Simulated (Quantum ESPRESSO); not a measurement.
# Run report: NiS, relaxation of cell and atoms (part 2 of 2)

NiS (P6₃/mmc, 4 atoms in the cell); Kohn-Sham DFT of a periodic cell, LDA, PseudoDojo 0.4.1 SR LDA standard, spin-polarised (Quantum ESPRESSO 7.5); cutoff 1333.36 eV, 5×5×3 k-mesh, fermi-dirac of 0.05 eV, collinear spins. The structure derives from an entry of the Crystallography Open Database.

Geometry of the input (Å; fractional positions):
```
3.4250  0.0000  0.0000
-1.7125  2.9661  0.0000
0.0000  0.0000  5.3400
Ni 0.0000  0.0000  0.5000
Ni 0.0000  0.0000  0.0000
S  0.6667  0.3333  0.7500
S  0.3333  0.6667  0.2500
```

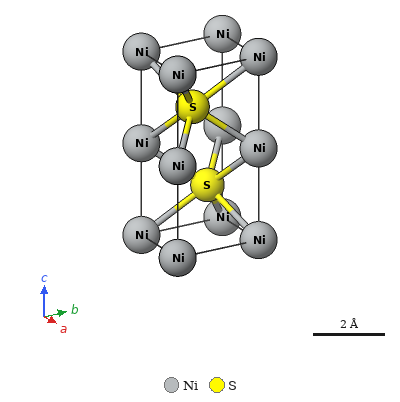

Figure 1. The structure (ball-and-stick view of the cell of the calculation, seen slightly off an axis).

Log, continued
```
     Magnetic moment per site  (integrated on atomic sphere of radius R)
     atom   1 (R=0.278)  charge= 16.3915  magn= -0.0000
     atom   2 (R=0.278)  charge= 16.3915  magn= -0.0000
     atom   3 (R=0.278)  charge=  3.8542  magn= -0.0000
     atom   4 (R=0.278)  charge=  3.8542  magn= -0.0000

     End of self-consistent calculation

 ------ SPIN UP ------------

          k = 0.0000 0.0000 0.0000 (  5435 PWs)   bands (ev):

   -88.1244 -88.1127 -49.0277 -48.9499 -48.9499 -48.9381 -48.9381 -48.9071
    -1.8218   1.1323   6.3398   9.1621   9.1621  10.9242  11.7216  11.7216
    11.9898  11.9898  12.8759  12.8759  13.0806  13.0806  14.1129  14.4487
    16.3371  16.3371  17.8340  19.7223  21.0622  21.0622  25.3932  25.3932
    25.4954  25.5696  25.5696  25.9078

          k =-0.0000 0.0000 0.2287 (  5472 PWs)   bands (ev):

   -88.1215 -88.1156 -48.9977 -48.9470 -48.9470 -48.9411 -48.9411 -48.9373
    -1.3083   0.0528   8.0805   9.5670   9.5670  10.6596  10.7074  10.7074
    11.9839  11.9839  12.5668  12.5668  12.8900  13.5567  14.5162  14.5162
    15.8905  15.8905  19.0209  20.6179  21.3009  21.3009  22.6454  22.6454
    24.1210  25.4467  27.3180  27.3180

          k = 0.0000 0.2337-0.0000 (  5469 PWs)   bands (ev):

   -88.1243 -88.1126 -49.0274 -48.9516 -48.9504 -48.9396 -48.9385 -48.9069
    -1.3064   1.2090   6.9485   8.7879   9.2379   9.7154  10.9916  11.0712
    11.1065  12.1874  12.6697  12.9766  13.0735  13.1121  14.2677  14.9089
    15.0802  16.1375  19.2793  21.1010  21.6271  21.7993  22.6366  22.9108
    23.2116  26.0718  26.1425  26.3635

          k = 0.0000 0.2337 0.2287 (  5468 PWs)   bands (ev):

   -88.1214 -88.1156 -48.9974 -48.9486 -48.9474 -48.9426 -48.9415 -48.9372
    -0.8379   0.3550   7.7854   9.0452   9.5761   9.6543  10.4329  10.6652
    11.7213  12.1492  12.4216  12.5973  13.5005  13.7737  13.9292  14.2841
    14.8342  15.5579  19.7974  20.0994  21.6707  22.5123  22.8739  23.3023
    23.5477  25.6229  26.6319  26.7235

          k = 0.0000 0.4674-0.0000 (  5482 PWs)   bands (ev):

   -88.1242 -88.1125 -49.0270 -48.9544 -48.9511 -48.9421 -48.9392 -48.9067
    -0.0326   1.1011   6.8352   8.5056   8.8070   9.3370   9.9456  10.3876
    10.8942  12.5186  12.6208  12.7189  12.8203  13.1037  13.4695  13.8907
    15.4738  16.4180  19.1313  19.8296  20.1432  20.7665  24.6153  25.1280
    25.5875  26.6143  28.6288  28.6533

          k = 0.0000 0.4674 0.2287 (  5475 PWs)   bands (ev):

   -88.1213 -88.1154 -48.9971 -48.9513 -48.9481 -48.9451 -48.9422 -48.9369
     0.2514   0.8279   6.6837   7.3624   9.5518   9.8419  10.0601  10.2819
    11.4988  12.3893  12.5639  12.7671  12.8797  13.1897  13.6518  14.3401
    15.1711  15.5224  18.0555  19.3116  21.6952  22.3635  22.7968  25.3818
    26.1263  27.4087  27.6245  27.7058

          k = 0.2024 0.3505-0.0000 (  5472 PWs)   bands (ev):

   -88.1242 -88.1125 -49.0271 -48.9534 -48.9514 -48.9412 -48.9394 -48.9068
    -0.4011   1.2319   7.9085   8.0391   8.4013   8.9534   9.9828  10.2549
    11.4496  12.5248  12.6652  12.9111  12.9523  13.0603  13.8911  14.8242
    14.8982  15.2228  19.1753  20.9111  21.6396  21.9878  22.1724  23.4233
    26.0543  26.5064  26.8777  28.8482

          k = 0.2024 0.3505 0.2287 (  5477 PWs)   bands (ev):

   -88.1213 -88.1155 -48.9971 -48.9504 -48.9484 -48.9443 -48.9424 -48.9370
    -0.0430   0.7686   7.3960   7.7036   9.0967   9.5883  10.0245  10.2858
    11.9170  12.1218  12.5373  12.6934  12.9520  13.4378  13.5978  14.0502
    14.8025  15.8545  20.1187  20.2620  21.2489  22.1108  23.0513  23.4373
    24.0455  26.2690  27.6477  28.2444

          k = 0.2024 0.5842-0.0000 (  5492 PWs)   bands (ev):

   -88.1242 -88.1125 -49.0269 -48.9543 -48.9522 -48.9420 -48.9402 -48.9067
     0.6184   0.9478   6.5973   8.3158   8.5601   9.4038   9.4778   9.8569
    11.6802  12.5780  12.6135  12.8161  12.8904  13.1557  13.1851  14.2029
    14.7149  14.9854  18.1998  20.8107  21.7741  23.0006  24.1382  24.5285
    24.9713  28.4128  28.7308  29.2389

          k = 0.2024 0.5842 0.2287 (  5499 PWs)   bands (ev):

   -88.1213 -88.1154 -48.9969 -48.9512 -48.9492 -48.9451 -48.9432 -48.9368
     0.7391   0.9098   6.7473   7.4293   8.4294   9.1513   9.9946  10.0849
    11.9714  12.4733  12.5424  12.7927  12.9144  12.9609  13.2626  13.8779
    15.2368  15.9744  19.3524  20.7715  21.1076  21.9047  22.6844  24.8303
    25.6052  25.7303  27.4634  28.6492

 ------ SPIN DOWN ----------

          k = 0.0000 0.0000 0.0000 (  5435 PWs)   bands (ev):

   -88.1244 -88.1127 -49.0277 -48.9499 -48.9499 -48.9381 -48.9381 -48.9071
    -1.8218   1.1323   6.3398   9.1621   9.1621  10.9242  11.7216  11.7216
    11.9898  11.9898  12.8759  12.8759  13.0806  13.0806  14.1129  14.4487
    16.3371  16.3371  17.8340  19.7223  21.0622  21.0622  25.3932  25.3932
    25.4954  25.5696  25.5696  25.9078

          k =-0.0000 0.0000 0.2287 (  5472 PWs)   bands (ev):

   -88.1215 -88.1156 -48.9977 -48.9470 -48.9470 -48.9411 -48.9411 -48.9373
    -1.3083   0.0528   8.0805   9.5670   9.5670  10.6596  10.7074  10.7074
    11.9839  11.9839  12.5668  12.5668  12.8900  13.5567  14.5162  14.5162
    15.8905  15.8905  19.0209  20.6179  21.3009  21.3009  22.6454  22.6454
    24.1210  25.4467  27.3180  27.3180

          k = 0.0000 0.2337-0.0000 (  5469 PWs)   bands (ev):

   -88.1243 -88.1126 -49.0274 -48.9516 -48.9504 -48.9396 -48.9385 -48.9069
    -1.3064   1.2090   6.9485   8.7879   9.2379   9.7154  10.9916  11.0712
    11.1065  12.1874  12.6697  12.9766  13.0735  13.1121  14.2677  14.9089
    15.0802  16.1375  19.2793  21.1010  21.6271  21.7993  22.6366  22.9108
    23.2116  26.0718  26.1425  26.3635

          k = 0.0000 0.2337 0.2287 (  5468 PWs)   bands (ev):

   -88.1214 -88.1156 -48.9974 -48.9486 -48.9474 -48.9426 -48.9415 -48.9372
    -0.8379   0.3550   7.7854   9.0452   9.5761   9.6543  10.4329  10.6652
    11.7213  12.1492  12.4216  12.5973  13.5005  13.7737  13.9292  14.2841
    14.8342  15.5579  19.7974  20.0994  21.6707  22.5123  22.8739  23.3023
    23.5477  25.6229  26.6319  26.7235

          k = 0.0000 0.4674-0.0000 (  5482 PWs)   bands (ev):

   -88.1242 -88.1125 -49.0270 -48.9544 -48.9511 -48.9421 -48.9392 -48.9067
    -0.0326   1.1011   6.8352   8.5056   8.8070   9.3370   9.9456  10.3876
    10.8942  12.5186  12.6208  12.7189  12.8203  13.1037  13.4695  13.8907
    15.4738  16.4180  19.1313  19.8296  20.1432  20.7665  24.6153  25.1280
    25.5875  26.6143  28.6288  28.6533

          k = 0.0000 0.4674 0.2287 (  5475 PWs)   bands (ev):

   -88.1213 -88.1154 -48.9971 -48.9513 -48.9481 -48.9451 -48.9422 -48.9369
     0.2514   0.8279   6.6837   7.3624   9.5518   9.8419  10.0601  10.2819
    11.4988  12.3893  12.5639  12.7671  12.8797  13.1897  13.6518  14.3401
    15.1711  15.5224  18.0555  19.3116  21.6952  22.3635  22.7968  25.3818
    26.1263  27.4087  27.6245  27.7058

          k = 0.2024 0.3505-0.0000 (  5472 PWs)   bands (ev):

   -88.1242 -88.1125 -49.0271 -48.9534 -48.9514 -48.9412 -48.9394 -48.9068
    -0.4011   1.2319   7.9085   8.0391   8.4013   8.9534   9.9828  10.2549
    11.4496  12.5248  12.6652  12.9111  12.9523  13.0603  13.8911  14.8242
    14.8982  15.2228  19.1753  20.9111  21.6396  21.9878  22.1724  23.4233
    26.0543  26.5064  26.8777  28.8481

          k = 0.2024 0.3505 0.2287 (  5477 PWs)   bands (ev):

   -88.1213 -88.1155 -48.9971 -48.9504 -48.9484 -48.9443 -48.9424 -48.9370
    -0.0430   0.7686   7.3960   7.7036   9.0967   9.5883  10.0245  10.2858
    11.9170  12.1218  12.5373  12.6934  12.9520  13.4378  13.5978  14.0502
    14.8025  15.8545  20.1187  20.2620  21.2489  22.1108  23.0513  23.4373
    24.0455  26.2690  27.6477  28.2444

          k = 0.2024 0.5842-0.0000 (  5492 PWs)   bands (ev):

   -88.1242 -88.1125 -49.0269 -48.9543 -48.9522 -48.9420 -48.9402 -48.9067
     0.6184   0.9478   6.5973   8.3158   8.5601   9.4038   9.4778   9.8569
    11.6802  12.5780  12.6135  12.8161  12.8904  13.1557  13.1851  14.2029
    14.7149  14.9854  18.1998  20.8107  21.7741  23.0006  24.1382  24.5285
    24.9713  28.4128  28.7308  29.2389

          k = 0.2024 0.5842 0.2287 (  5499 PWs)   bands (ev):

   -88.1213 -88.1154 -48.9969 -48.9512 -48.9492 -48.9451 -48.9432 -48.9368
     0.7391   0.9098   6.7473   7.4293   8.4294   9.1513   9.9946  10.0849
    11.9714  12.4733  12.5424  12.7927  12.9144  12.9609  13.2626  13.8779
    15.2368  15.9744  19.3524  20.7715  21.1076  21.9047  22.6844  24.8303
    25.6052  25.7303  27.4634  28.6492

     the Fermi energy is    14.7595 ev

!    total energy              =    -715.02137267 Ry
     estimated scf accuracy    <          1.5E-12 Ry
     smearing contrib. (-TS)   =      -0.00225059 Ry
     internal energy E=F+TS    =    -715.01912208 Ry

     The total energy is F=E-TS. E is the sum of the following terms:
     one-electron contribution =    -443.51521910 Ry
     hartree contribution      =     249.29523524 Ry
     xc contribution           =     -97.71695124 Ry
     ewald contribution        =    -423.08218698 Ry

     total magnetization       =    -0.00 Bohr mag/cell
     absolute magnetization    =     0.00 Bohr mag/cell

     convergence has been achieved in  13 iterations

     Forces acting on atoms (cartesian axes, Ry/au):

     atom    1 type  1   force =     0.00000000    0.00000000    0.00000000
     atom    2 type  1   force =     0.00000000    0.00000000    0.00000000
     atom    3 type  2   force =    -0.00000000   -0.00000000   -0.00000000
     atom    4 type  2   force =     0.00000000    0.00000000    0.00000000

     Total force =     0.000000     Total SCF correction =     0.000000

     Computing stress (Cartesian axis) and pressure

          total   stress  (Ry/bohr**3)                   (kbar)     P=       -0.09
  -0.00000080   0.00000000   0.00000000           -0.12        0.00        0.00
  -0.00000000  -0.00000080  -0.00000000           -0.00       -0.12       -0.00
   0.00000000  -0.00000000  -0.00000034            0.00       -0.00       -0.05

=------------------------------------------------------------------------------=
   JOB DONE.
=------------------------------------------------------------------------------=
```

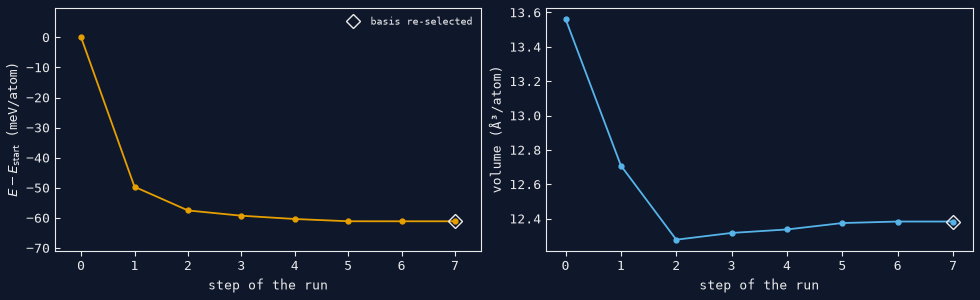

Figure 2. Progress of the relaxation, step by step (steps are counted from 0).

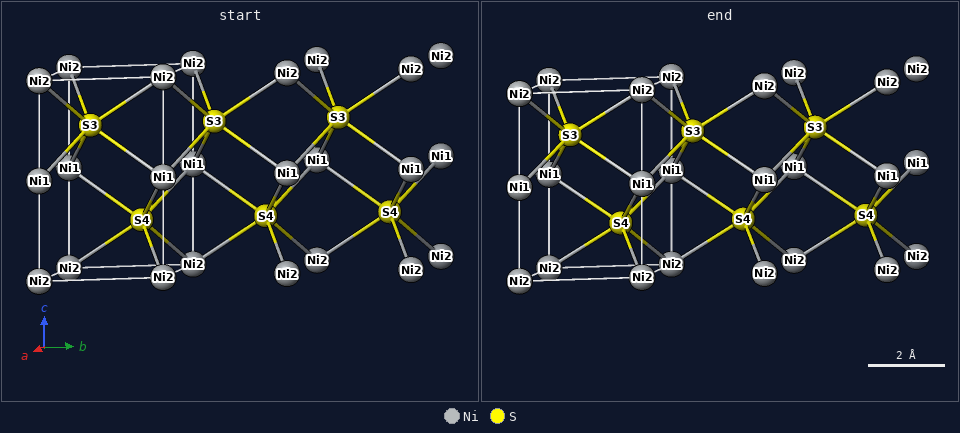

Figure 3. Before (left) and after (right) the relaxation, at one scale (ball-and-stick view of the cell of the calculation, repeated 1 × 3 × 1, seen slightly off an axis). No atom moves by more than 0.005 Å relative to the cell. The volume changes by −8.7 %, with a = b 3.425 → 3.385 Å (−1.2 %), c 5.340 → 4.993 Å (−6.5 %). Among the contacts that change: Ni1–S3 2.386 → 2.319 Å. Among the angles that change: Ni1–S3–Ni2 68.0° → 65.1°, Ni1–S3–Ni1 91.7° → 93.7°, S3–Ni1–S3 91.7° → 93.7°. The space group stays P6_3/mmc (No. 194). After 6 geometry steps the energy has fallen by 61.1 meV per atom. All forces vanish by symmetry, so only the cell relaxes. (Atoms are counted from 1 in the order of the input.)

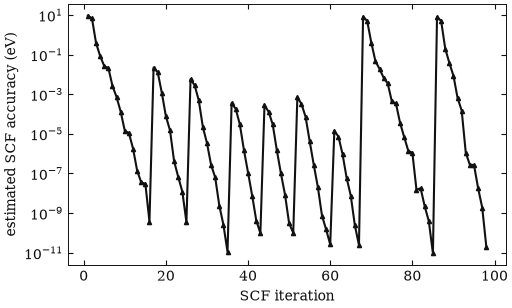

Figure 4. Convergence of the self-consistent field: estimated SCF accuracy against the iteration. The field takes 98 iterations in all.

Timing: the LDA cell relaxation behind this (4 atoms in its input) took 5.7 min (wall time) on one thread of Intel Xeon 6975P-C (Granite Rapids). Command: `OMP_NUM_THREADS=1 pw.x -in pw.in > pw.out`. The host was shared, so the time is rough.
